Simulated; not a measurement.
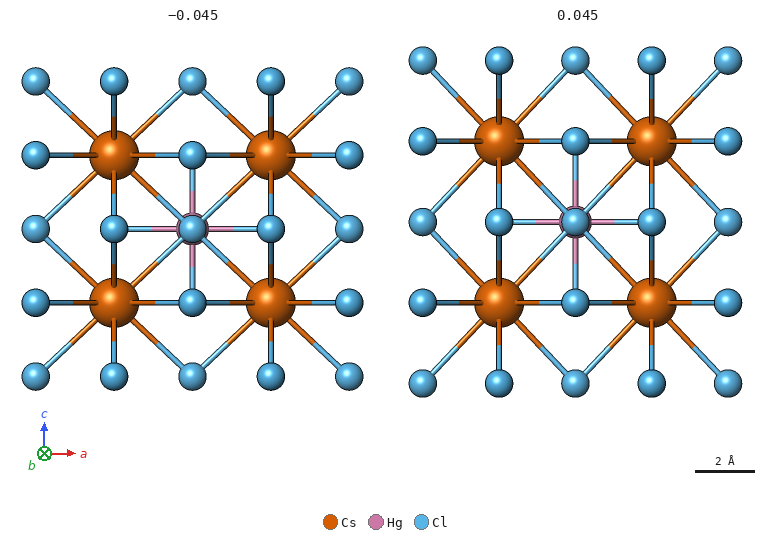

Solid CsHgCl₃ (set up in Pm-3m), under uniaxial strain along c (a, b relaxed, atoms fixed by symmetry), with energies (extrapolated to zero smearing) counted from the relaxed crystal, which is the row at zero. The picture shows the first and the last member. The picture is a ball-and-stick view of the cell of the calculation, seen along the b axis.

Computed with an electronic-structure code: DFT PBEsol, scalar-relativistic, plane waves, PAW. Set-up: plane-wave cutoff 420 eV; k-point mesh 8 × 8 × 8; occupations gaussian; smearing width 0.1 eV; no spin polarisation; force threshold 0.008 eV/Å.

| strain | energy (meV/atom) | a (Å) | c (Å) |
| --- | --- | --- | --- |
| −0.045 | 9.03 | 5.346 | 5.032 |
| −0.03 | 3.69 | 5.319 | 5.111 |
| −0.015 | 0.83 | 5.293 | 5.190 |
| 0.0 | 0.00 | 5.269 | 5.269 |
| 0.015 | 0.76 | 5.245 | 5.348 |
| 0.03 | ? | ? | ? |
| 0.045 | 6.31 | 5.205 | 5.507 |

Question: Fill in the missing row.

Answer: A parabola through three neighbouring rows (0.0, 0.015, 0.045) gives, with Lagrange weights, (−0.3333)(0.00) + (1.0000)(0.76) + (0.3333)(6.31) = 2.86 meV/atom. The calculation gives 2.90 meV/atom (a = 5.224 Å, c = 5.427 Å). The estimate is 0.04 meV/atom too low. From the first member to the last: Cl–Hg 2.516 → 2.753 Å, Cl–Cs 3.671 → 3.789 Å, Cl–Cs 3.780 → 3.680 Å.

The whole series:

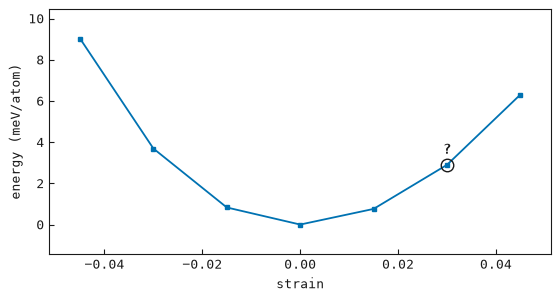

Whether another phase lies lower wasn't checked.

Wall-clock times with 5 atoms in the input, where recorded: PBEsol single point, 11 s on one thread of Arm Neoverse V1; PBEsol cell relaxation (6 runs), 46 to 55 s each on one thread of Intel Xeon Platinum 8488C (Sapphire Rapids). The times give a sense of scale, and aren't a controlled comparison. The hosts were shared, so the times are rough. The program was a development build.
